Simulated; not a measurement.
```yaml
crystal:
  lattice:
    - [2.90499, 0.00000, 0.00000]
    - [-1.45250, 2.51580, 0.00000]
    - [0.00000, 0.00000, 4.73964]
  atoms:
    - { symbol: Ti, position: [0.00000, 0.00000, 0.00000] }
    - { symbol: Al, position: [0.33333, 0.66667, 0.50000] }
```

Space group P-6m2; a cell that goes back to a database of computed crystals (as listed there, or changed since), not necessarily the ambient phase; computed pressure about −6 GPa in this cell.

Computed with an electronic-structure code, Kohn-Sham DFT of a periodic cell, PBE0, built-in PAW.

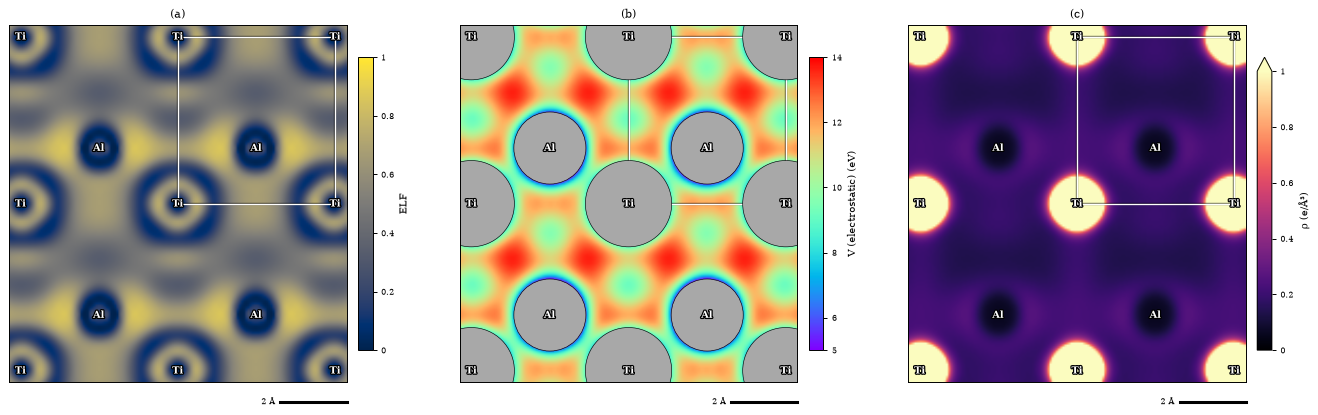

TiAl. (a) ELF; (b) electrostatic potential (local pseudopotential plus Hartree) felt by an electron; (c) valence charge density (pseudo) on the (110) plane of the conventional cell. Grey discs cover the atomic cores in the potential map.

In a PAW calculation such maps are meaningful between the atoms, not at the nuclei.

**Interpret the plot.**

Atoms in the plane: Ti and Al. Ti–Al (2.90 Å): ρ is about 0.2 e/Å³ halfway; the ELF is about 0.40 at the midpoint. Between the atoms the lowest density in this plane is 0.14 e/Å³. The features right at Ti lie inside the PAW spheres, where the map follows smoothed inner orbitals and isn't to be read closely. Outside the cores the potential energy rises away from the atoms and is highest about 2.0 Å from the nearest atoms; its zero is arbitrary.

**Does the calculation give a band gap?**

It is gapless in this calculation (a metal or semimetal).

Cost: a run of the PBE0 single point behind this (2 atoms in its input) needed 25 s of wall time on 2 threads of Arm Neoverse V1, with a peak memory of 0.86 GiB. Launch command: `dft run input.yaml --threads 2 --pin off --max-ram 5632MiB --backend cpu --events-out ev --progress --plain --runs-dir out`. The host was shared, and the program was a development build.
